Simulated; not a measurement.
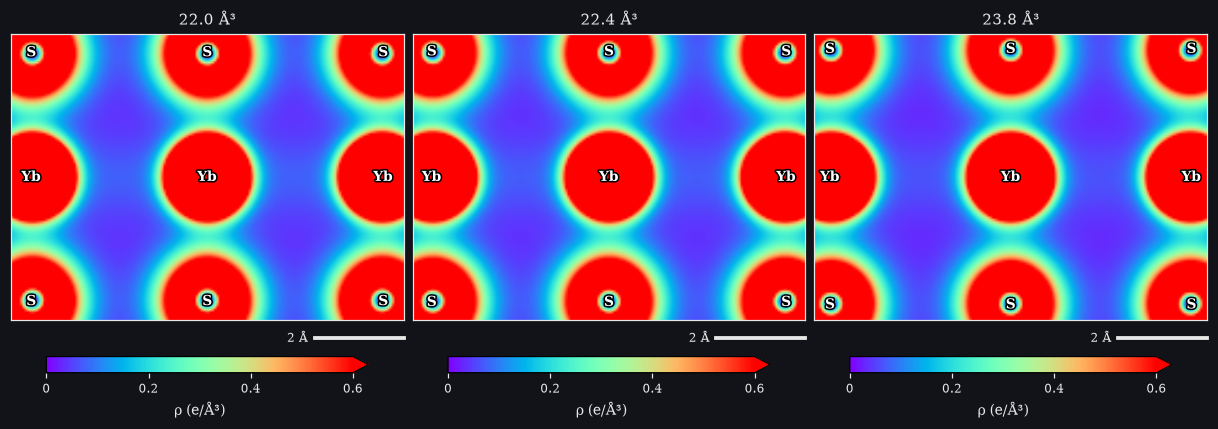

YbS. The valence electron density of cells scaled evenly to different volumes (given per atom above each panel), on the (11̄0) plane of each (indices in the axes of the cell below), at one length scale and on one colour scale.

No Hubbard U on the f states and no spin–orbit coupling; the program warned that a starting moment wasn't kept; spin-polarised, but the moments vanished.

Method: Kohn-Sham DFT of a periodic cell, LDA, built-in PAW.

Core electrons are frozen (PAW), and the valence fields are smoothed inside the atomic spheres.

The largest cell:

```
Yb S
1.0
     0.00000    2.87585    2.87585
     2.87585    0.00000    2.87585
     2.87585    2.87585    0.00000
Yb S
1 1
Direct
  0.50000 0.50000 0.50000
  0.00000 0.00000 0.00000
```

| volume (Å³/atom) | Yb–S contact in the plane (Å) | ρ at its midpoint (e/Å³) | pressure (GPa) | 
| --- | --- | --- | --- |
| 21.96 | 2.800 | 0.247 | −6.9 | 
| 22.41 | 2.819 | 0.239 | −7.9 | 
| 22.87 | 2.838 | ? | ? | 
| 23.78 | 2.876 | 0.217 | −10.0 | 

What values belong in the row with question marks?

Over the known rows ln ρ falls by 1.70 per Å of Yb–S distance (a least-squares line), which gives 0.231 e/Å³ at 2.838 Å; the calculation gives 0.231 e/Å³. For the pressure, a straight line in volume between the neighbouring rows gives −8.6 GPa; the calculation gives −8.7.

Time and hardware: 4 timed runs behind this (LDA single point; inputs of 2 atoms) took 1.7 to 1.8 s of wall time each, on 2 threads of Intel Xeon 6975P-C (Granite Rapids). Launch command: `dft run input.yaml --threads 2 --pin off --max-ram 5632MiB --backend cpu --events-out ev --progress --plain --runs-dir out`. The hosts were shared, so the times are rough. The program was a development build.
